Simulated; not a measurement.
System: substitution (removed As, added Se) in AlAs.

Structure:
```yaml
crystal:
  lattice:
    - [4.04170, 0.00000, 0.00000]
    - [-2.02080, 3.50020, 0.00000]
    - [0.00000, 0.00000, 6.64120]
  atoms:
    - { symbol: Al, position: [0.33333, 0.66667, 0.00070] }
    - { symbol: Al, position: [0.66667, 0.33333, 0.50070] }
    - { symbol: As, position: [0.33333, 0.66667, 0.37530] }
    - { symbol: As, position: [0.66667, 0.33333, 0.87530] }
```

Computed with an electronic-structure code: charge states of a point defect in a periodic supercell, each relaxed, energies over the elements' standard states with the Fermi level at the host's valence band top, point-charge and potential alignment terms added, no band filling term, levels over that top; plane waves with PAW datasets; energies extrapolated to zero smearing. Level: PBE, allowed.

host atoms in supercell 48; wave cutoff 420 eV; k mesh 2×2×2; occupations Gaussian; smearing width 0.01 eV; k shift (0.5, 0.5, 0.5) (mesh steps); start displacement 0 Å; defect kind substitution; removed element As; added element Se; defect place (0.3333, 0.6667, 0.3753) (fraction of the host cell vector); host gap 1.695 eV; static dielectric xx yy zz (11.25, 11.25, 12.03).

What does the calculation give for the formation energy of each charge state against the Fermi level?

The stable charge changes at 1.64 eV (+1/0) above the valence band top. Of the charges run, the lowest is +1 at the valence band top, +1 at mid-gap and 0 at the conduction band bottom, 1.70 eV higher. With the Fermi level at mid-gap the formation energy is −0.1 eV against the elements' standard states.

```
charge  formation energy with the Fermi level at the valence band top (eV)
    +1                                                               -0.93
     0                                                                0.71
    -1                                                                2.67
```

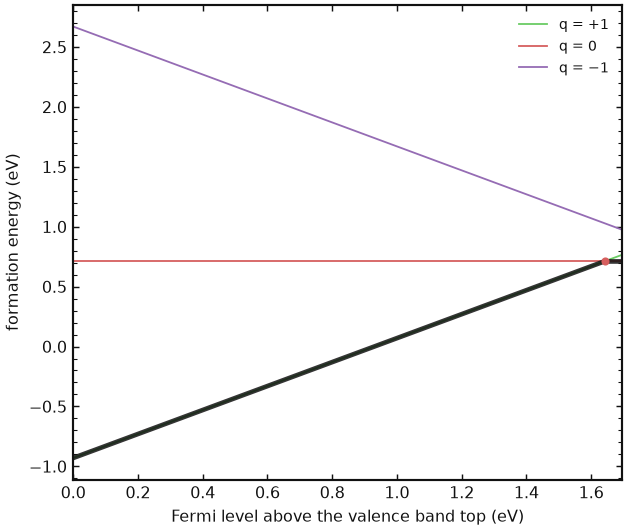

The thick line follows the lowest charge state; the axis spans the host's computed gap.

Limits of the calculation: bands overlap; charged cell in a neutralising background; coarse k mesh; narrow smearing for a metal; small supercell; starting moments lost; symmetry that the supercell leaves at the site kept.

Wall-clock times with 48 atoms in the input: PBE single point, 60 s; PBE relaxation (3 runs), 2.8 to 7.7 min each. They ran on 4 threads of Arm Neoverse N1. Launch command: `dft run input.yaml --threads 4 --pin off --max-ram 8192MiB --backend cpu --events-out ev --progress --plain --runs-dir out`. The times give a sense of scale, and aren't a controlled comparison. The machines were shared, and the program was a development build.
